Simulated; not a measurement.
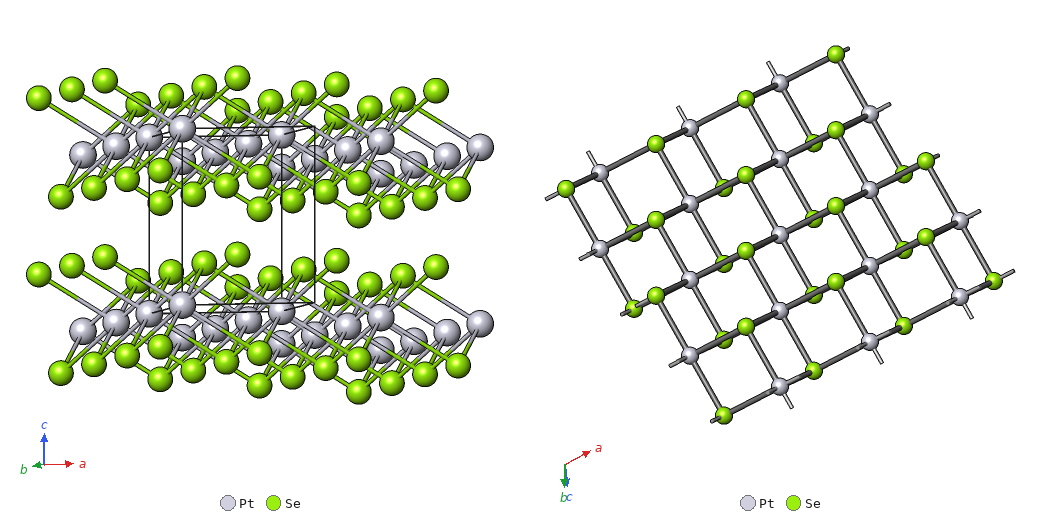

Left: the structure. Right: its underlying net. Nodes are coloured by element. One layer is drawn. Edges to nodes outside the piece are drawn as stubs.

System PtSe2 (space group P-3m1, No. 164); source of the atomic positions: the end point of a relaxation with DFT PBE+D3(BJ), scalar-relativistic, plane waves, PAW.

Bonds are taken as Pt–Se below 2.8 Å; no other contact counts. The graph is simplified in the usual way: terminal and isolated atoms are pruned, two-connected atoms become edges.

The result is a binodal (3,6)-connected, two-periodic (layers) net: Se is a 3-connected node; Pt is a 6-connected node, in the ratio 2:1. It is the kgd net, known from the layers of CdI2 (1T type). The layers lie parallel to (001).

```
node  links  point symbol  coordination sequence
  Se      3            4³           3 12 9 24 15
  Pt      6      4⁶·6⁶·8³           6 6 18 12 30
```

The PBE+D3(BJ) cell relaxation behind this (3 atoms in its input) needed 80 s on one thread of Arm Neoverse V1, with a peak memory of 0.41 GiB. The host was shared, and the program was a development build.
